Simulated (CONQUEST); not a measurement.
**Single-point calculation at one volume of an equation of state of Ge**

The run: single-point calculation at one volume of an equation of state of Ge (Cmcm, 4 atoms in the cell). Method and program: Kohn-Sham DFT of a periodic cell, PBEsol, PseudoDojo NC PBEsol, no spin polarisation (CONQUEST 1.3).

The structure derives from a Materials Project entry. It belongs to a series of runs on one base structure; here: volume scaled by 1.02.

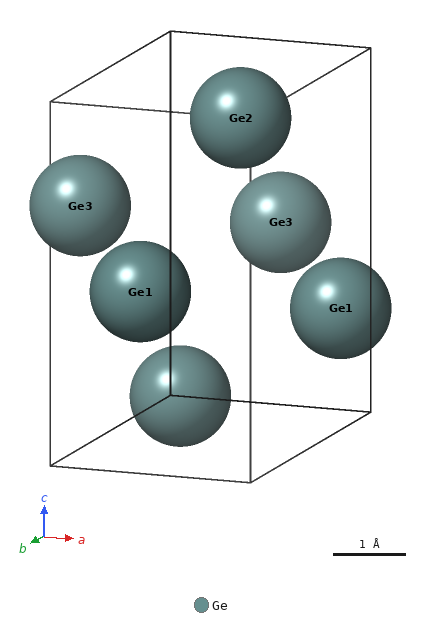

The input geometry (spheres-only view of the cell of the calculation, seen at an oblique angle; atoms are numbered from 1 in the order of the input).

### Key numbers

```json
{"quantity": "outcome", "value": "converged"}
{"quantity": "space group (tolerance 0.01 Å)", "value": "Cmcm (63)"}
{"quantity": "electrons treated", "value": "56"}
{"quantity": "free energy", "value": "−9706.6845 eV"}
{"quantity": "Fermi energy", "value": "−4.478 eV"}
{"quantity": "gap on the k-point mesh", "value": "none (metallic)"}
{"quantity": "pressure", "value": "1.18 GPa"}
{"quantity": "largest force (length of the vector)", "value": "0.030 eV/Å"}
{"quantity": "hardware", "value": "1 thread of Intel Xeon (Granite Rapids), 32 GiB of memory available, shared host"}
{"quantity": "wall time", "value": "45 s"}
{"quantity": "peak memory", "value": "0.84 GiB"}
```

### Input file
```
IO.Title Ge
IO.Coordinates coords.dat
IO.FractionalAtomicCoords T
IO.Iprint 2
IO.Iprint_init 1
General.NumberOfSpecies 1
General.PseudopotentialType hamann
AtomMove.TypeOfRun static
AtomMove.FullStress T
Grid.PointsAlongX 32
Grid.PointsAlongY 48
Grid.PointsAlongZ 60
DM.SolutionMethod diagon
Diag.MPMesh T
Diag.GammaCentred T
Diag.MPMeshX 9
Diag.MPMeshY 6
Diag.MPMeshZ 5
Diag.kT 0.00183747
minE.SCTolerance 1e-6
SC.MaxIters 100
IO.AtomChargeOutput T
%block ChemicalSpeciesLabel
1 72.610 Ge
%endblock
```

Command:
```bash
OMP_NUM_THREADS=1 Conquest
```

### What the program printed
```
Simulation cell dimensions:     5.6613 a0 x     8.9930 a0 x     9.8715 a0

      Atomic coordinates (a0)
         Atom         X         Y         Z  Species
            1    0.0000    2.2483    3.2916        1
            2    2.8306    2.2483    8.2273        1
            3    0.0000    6.7448    6.5798        1
            4    2.8306    6.7448    1.6441        1

         Monkhorst-Pack mesh:   9 x   6 x   5 gamma-centred
        This calculation includes non-local pseudopotentials,
         with a maximum core radius of      7.09479220

    Job title: Ge
    Job to be run: static calculation

    Ground state search:
      Support functions represented with PAO basis
      1:1 PAO to SF mapping
      Non-spin-polarised electrons
      Solving for the K matrix using diagonalisation
      Using Fermi-Dirac smearing

    Integration grid size:     32 x   48 x   60

    Integration grid spacing:  0.177 a0 x 0.187 a0 x 0.165 a0

    Number of species:  1
    --------------------------------------------------------
    |   #  mass (au)  Charge (e)  SF Rad (a0)  NSF  Label  |
    --------------------------------------------------------
    |   1     72.610      14.000        7.307   18  Ge     |
    --------------------------------------------------------
          SCF tolerance:                 0.00000100
          SCF iterations:               100

    LibXC version:  6. 2. 2
    Using the GGA functional Perdew, Burke & Ernzerhof SOL
    Using the GGA functional Perdew, Burke & Ernzerhof SOL

           radial cut-off to be used is taken to be max PAO cut-off radius for this species:    7.094792

           greatest ang. mom. for making density from PAOs:  2
    Minimum blocs/proc is     1440. Maximum blocs/proc is     1440
    set_atom_dens: In set_atomic_density, electrons :      56.000000000000
 matrix_size & matrix_size_padH =           72          72

    Screened ion int: energy:    -281.093209131202 Ha

    new_SC_potl: Starting.  Tolerance:  0.10000E-05

    PulayMixSC: Starting Pulay mixing, A_up =  0.500 A_dn =  0.500
    PulayMixSC: Spin non-polarised calculation.
          Harris-Foulkes Energy            :      -356.722778899410287 Ha
          GroundState Energy (E-(1/2)TS)   :      -356.722936332444078 Ha
          Free Energy (E-TS)               :      -356.723093765477870 Ha
          DFT Total Energy                 :      -356.710563886474802 Ha
          Total number of electrons        :        55.999999999998998
    PulayMixSC: Pulay iteration     1 residual:              0.10255E-02
          Harris-Foulkes Energy            :      -356.714727392940858 Ha
          GroundState Energy (E-(1/2)TS)   :      -356.714877359027071 Ha
          Free Energy (E-TS)               :      -356.715027325113283 Ha
          DFT Total Energy                 :      -356.713446544070564 Ha
          Total number of electrons        :        56.000031909204026
    PulayMixSC: Pulay iteration     2 residual:              0.32243E-03
          Harris-Foulkes Energy            :      -356.713782064600366 Ha
          GroundState Energy (E-(1/2)TS)   :      -356.713929161357726 Ha
          Free Energy (E-TS)               :      -356.714076258115085 Ha
          DFT Total Energy                 :      -356.713780488129999 Ha
          Total number of electrons        :        56.000053993692880
    PulayMixSC: Pulay iteration     3 residual:              0.35670E-04
          Harris-Foulkes Energy            :      -356.713781390183556 Ha
          GroundState Energy (E-(1/2)TS)   :      -356.713928411521749 Ha
          Free Energy (E-TS)               :      -356.714075432859943 Ha
          DFT Total Energy                 :      -356.713781353679963 Ha
          Total number of electrons        :        56.000061523103085
    PulayMixSC: Pulay iteration     4 residual:              0.25140E-05
          Harris-Foulkes Energy            :      -356.713781027390382 Ha
          GroundState Energy (E-(1/2)TS)   :      -356.713928081706342 Ha
          Free Energy (E-TS)               :      -356.714075136022302 Ha
          DFT Total Energy                 :      -356.713781022162948 Ha
          Total number of electrons        :        56.000063332268795
    PulayMixSC: Pulay iteration     5 residual:              0.83629E-06
    PulayMixSC: Reached SCF tolerance of  0.83629E-06 after      5 iterations
      | Number of electrons      =        56.000063
      |* band energy as 2Tr[K.H] =       -48.843824015209506 Ha
      |  screened ion-ion energy =      -281.093209131201718 Ha
      |  Ha correction           =         1.665855118089221 Ha
      |  XC correction           =       -28.442614824955562 Ha
      | GS Energy as E-(1/2)TS   =      -356.713928081706342 Ha
      | Free Energy as E-TS      =      -356.714075136022302 Ha
      |* Harris-Foulkes energy   =      -356.713781027390382 Ha
      |* DFT total energy        =      -356.713781022162948 Ha
      |  estimated accuracy      =        -0.000000005227434 Ha

    force: Forces on atoms (Ha/a0)
    force:  Atom   X              Y              Z
    force:     1  -0.0000000000  -0.0000000000  -0.0005807653
    force:     2   0.0000000000  -0.0000000000  -0.0005807653
    force:     3  -0.0000000000   0.0000000000   0.0005807653
    force:     4   0.0000000000   0.0000000000   0.0005807653

    force: Maximum force :        0.00058077(Ha/a0) on atom         4 in z direction
    force: Force Residual:        0.00058077 Ha/a0
    force: Total stress:          1.40776198     0.00000000     0.00000000 GPa
                             0.00000000    -5.37283980    -0.00000000
                             0.00000000     0.00000000     0.41680943
    force: Average pressure:      1.18275613 GPa

    force: Finished force
    get_E_and_F: Change in energy during last step of electronic optimisation:  0.36279E-06

    BIBLIOGRAPHY: Please consider citing the following references in the conquest.bib file

    CONQUEST:         Bowler2002pt, Miyazaki2004, Nakata2020
    Basis:            Bowler2019
    DM:               Bowler:2006xr
    Pseudopotentials: Hamann2013, Bowler2019
    XC references from LibXC:
```

### File coords.dat
```
    5.6612712584     0.0000000000     0.0000000000
    0.0000000000     8.9930276394     0.0000000000
    0.0000000000     0.0000000000     9.8714511203
4
  0.0000000000   0.2500000000   0.3334466300 1 T T T
  0.5000000000   0.2500000000   0.8334466300 1 T T T
  0.0000000000   0.7500000000   0.6665533700 1 T T T
  0.5000000000   0.7500000000   0.1665533700 1 T T T
```
